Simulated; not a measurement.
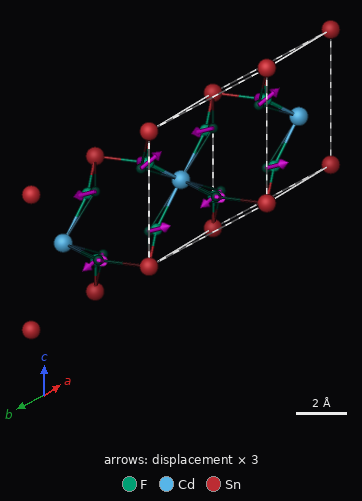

A relaxation of a crystal of CdSnF6 (set up in R-3). The starting structure is drawn faded, the final one solid; purple arrows show the displacements, magnified 3 times.

Style: ball-and-stick. Shown: the cell of the calculation, repeated 1 × 2 × 1 with one cell outlined, from a free direction.

The start is a measured structure.

These are results of DFT, PAW plane waves, r2SCAN, not measurements.

The input:
```yaml
crystal:
  lattice:
    - [5.380495, 0.0, 0.0]
    - [-2.690248, 4.659649, 0.0]
    - [0.0, -3.106429, 4.832757]
  atoms:
    - { symbol: F, position: [0.421, 0.23, 0.249] }
    - { symbol: F, position: [0.019, 0.44, 0.249] }
    - { symbol: F, position: [0.809, 0.828, 0.249] }
    - { symbol: F, position: [0.579, 0.77, 0.751] }
    - { symbol: F, position: [0.981, 0.56, 0.751] }
    - { symbol: F, position: [0.191, 0.172, 0.751] }
    - { symbol: Cd, position: [0.5, 0.0, 0.5] }
    - { symbol: Sn, position: [0.0, 0.0, 0.0] }
  symmetry: { tolerance: 0.0003 }
kpoints:
  mp_grid: { grid: [5, 5, 5], shift: [0, 0, 0] }
magnetization:
  spin_polarized: false
scf:
  occupations: { method: fermi_dirac, width: 0.0833 }
  lower_state_search: "off"
hamiltonian:
  pseudopotentials: { kind: paw }
  xc: r2scan
basis:
  ecutwfc: 500
  fft_grid_basis: typed
relax:
  max_steps: 40
  f_tol: 0.03
output:
  forces: true
  stress: true
  eigenvalues: true
  bader: true
  populations: true
  elf: true
  write_potential: true
  volumetric_format: npy
  dos:
    e_range: [-12, 8]
    de: 0.05
    projected: { site_lists: { Cd: [Cd], F: [F], Sn: [Sn] } }
  write_density: true
checkpoint:
  read: saved_state
```

Command:
```bash
dft run input.yaml --threads 2 --pin off --max-ram 2560MiB --backend cpu --events-out ev --progress --plain --runs-dir out
```

**What did the optimiser do to the structure, and how much energy did it gain?**

Over 3 accepted moves (4 points after the start) the energy falls by 1.397 eV per cell of the calculation. The largest force component goes from 1.3 to 0.02 eV/Å. 1 step only repeated the SCF at the same geometry. The largest moves, 0.39 Å, are those of F1, F2, F3, F4, F5 and F6. F3 goes along [−2 2 −1]. Sn and Cd stay in place. The cell doesn't change. Among the contacts that change: F1–Cd7 2.447 → 2.225 Å, F1–Sn8 2.061 → 1.972 Å. Among the angles between lasting bonds that change: Cd7–F1–Sn8 121.4° → 139.2°, F1–Cd7–F2 97.6° → 90.2°, F1–Cd7–F5 82.4° → 89.8°. The space group stays R-3 (No. 148). The run took roughly 3 core-minutes on a shared host.
